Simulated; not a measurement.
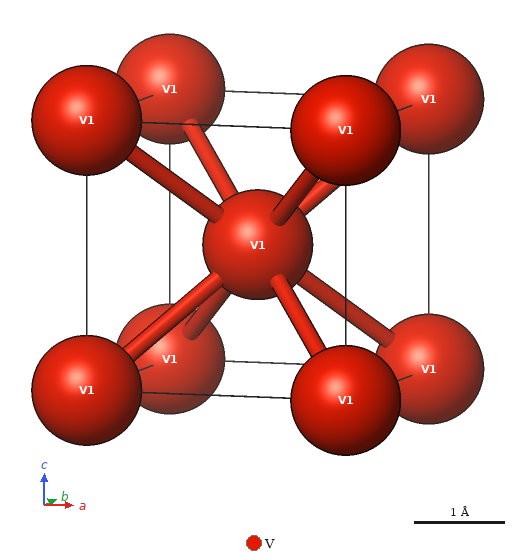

The starting point is solid V (set up in Im-3m). Style: ball-and-stick. Shown: the conventional cell (2 times the calculation's cell), slightly off an axis. Lengths and directions refer to the drawn axes.

Computed with an electronic-structure code, DFT, PBEsol, all-electron PAW with datasets made for the crystal, scalar-relativistic. (plane-wave cutoff 280 eV; k-point mesh 19 × 19 × 19; occupations fermi dirac; smearing width 0.03 eV; collinear spin)

The variant: All lengths are scaled by +1.3 % (volume +4.0 %), the atoms keeping their fractional coordinates. No relaxation follows.

Input file:
```yaml
crystal:
  lattice:
    - [-1.532910178, 1.532910178, 1.532910178]
    - [1.532910178, -1.532910178, 1.532910178]
    - [1.532910178, 1.532910178, -1.532910178]
  atoms:
    - { symbol: V, position: [0.0, 0.0, 0.0], spin: 1.5 }
magnetization:
  spin_polarized: true
kpoints:
  mp_grid: { grid: [19, 19, 19] }
scf:
  occupations: { method: fermi_dirac, width: 0.03 }
hamiltonian:
  xc: pbesol
  pseudopotentials: { kind: all_electron, datasets: crystal }
output:
  forces: true
  stress: true
  eigenvalues: true
  efg: { contact_densities: true }
```

Command:
```bash
dft run input.yaml --threads 1 --pin off --max-ram 3072MiB --backend cpu --events-out ev --progress --plain --runs-dir out
```

What is the effect?

The energy rises by 50.8 meV per atom. The pressure goes from −11.8 to −17.3 GPa. All forces vanish by symmetry. Near-neighbour distances before and after: V–V 2.621 → 2.655 Å. The space group stays Im-3m (No. 229).

Timing: of two timed runs behind this, the shorter took 19 s of wall time and the longer 20 s, on one thread of Arm Neoverse V2. The hosts were shared, and the program was a development build.
